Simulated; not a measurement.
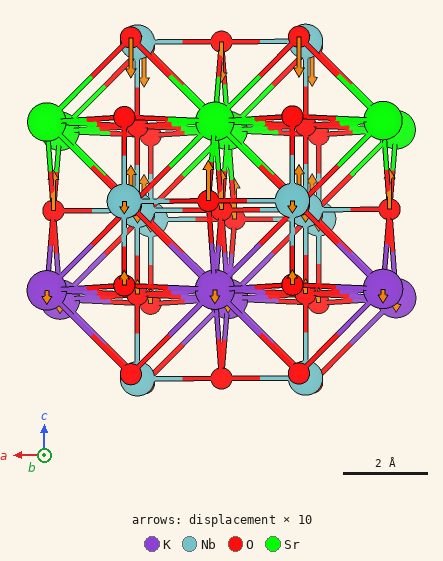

This is a relaxation of crystalline K₂SrNb₃O₉ (set up in P4/mmm). The starting structure is drawn; orange arrows show the displacements, 10 times their true length.

Style: ball-and-stick. Shown: the atoms within 5.0 Å of the atom that moves most (axes of the cell of the calculation), from a free direction.

Case: superlattice of 2 and 1 planes along [0 0 1].

Computed with DFT PBE, scalar-relativistic, plane waves, PAW.

Input file:
```yaml
crystal:
  lattice:
    - [4.0383165549, 0.0, 0.0]
    - [0.0, 4.0383165549, 0.0]
    - [0.0, 0.0, 12.1149496646]
  atoms:
    - { symbol: K, position: [0.0, 0.0, 0.0] }
    - { symbol: Nb, position: [0.5, 0.5, 0.1666666667] }
    - { symbol: O, position: [0.0, 0.5, 0.1666666667] }
    - { symbol: O, position: [0.5, 0.0, 0.1666666667] }
    - { symbol: O, position: [0.5, 0.5, 0.0] }
    - { symbol: K, position: [0.0, 0.0, 0.3333333333] }
    - { symbol: Nb, position: [0.5, 0.5, 0.5] }
    - { symbol: O, position: [0.0, 0.5, 0.5] }
    - { symbol: O, position: [0.5, 0.0, 0.5] }
    - { symbol: O, position: [0.5, 0.5, 0.3333333333] }
    - { symbol: Sr, position: [0.0, 0.0, 0.6666666667] }
    - { symbol: Nb, position: [0.5, 0.5, 0.8333333333] }
    - { symbol: O, position: [0.0, 0.5, 0.8333333333] }
    - { symbol: O, position: [0.5, 0.0, 0.8333333333] }
    - { symbol: O, position: [0.5, 0.5, 0.6666666667] }
basis:
  ecutwfc: 420
kpoints:
  mp_grid: { grid: [10, 10, 4] }
hamiltonian:
  xc: pbe
scf:
  occupations: { method: gaussian, width: 0.1 }
output:
  forces: true
  stress: true
  eigenvalues: true
  populations: true
relax:
  adjacent_minimum: "off"
  f_tol: 0.01
  max_steps: 45
  cell: { stress_tol: 0.05 }
```

Run as
```bash
dft run input.yaml --threads 2 --pin off --max-ram 5120MiB --backend cpu --events-out ev --progress --plain --runs-dir out
```

Question: Atoms of which element are displaced furthest, and by how much?

Answer: Oxygen: up to 0.099 Å, against 0.036 Å for potassium.

Question: Describe the change and its energy.

Answer: Over 6 accepted moves (7 points after the start) the energy falls by 20.7 meV per atom. The largest force component goes from 2.5 to 0.00037 eV/Å. Pressure: −0.14 GPa at the start and 0.00 GPa at the end. The SCF was repeated once at an unchanged geometry on a basis and grid sized afresh for the cell, which shifted the energy by less than 0.05 meV per atom at most. The largest moves relative to the cell, 0.099 Å, are those of O8, O9, O13 and O14. O8 goes along +c. By element the largest moves are O 0.099 Å, K 0.036 Å, Nb 0.032 Å. Sr stays in place. Cell: a = b 4.038 → 4.036 Å (−0.1 %), c 12.115 → 12.122 Å (+0.1 %). Volume −0.1 %. Among the contacts that change: K6–O8 2.856 → 2.952 Å, O8–Sr11 2.856 → 2.786 Å, Nb7–O10 2.019 → 1.950 Å, Nb2–O10 2.019 → 2.058 Å. Bond angles that change, for instance: O8–Nb7–O8 180.0° → 172.6°, Nb7–O8–Nb7 180.0° → 172.6°, K6–O8–K6 90.0° → 86.2°. The space group stays P4/mmm (No. 123).

Limits of the set-up: an odd number of electrons was run without spin polarisation, which fails if the electron would localise.

Time and hardware: the PBE cell relaxation behind this (15 atoms in its input) took 3.2 min of wall time on 2 threads of Intel Xeon 6975P-C (Granite Rapids), with a peak memory of 1 GiB. The host was shared, so the time is rough. The program was a development build.
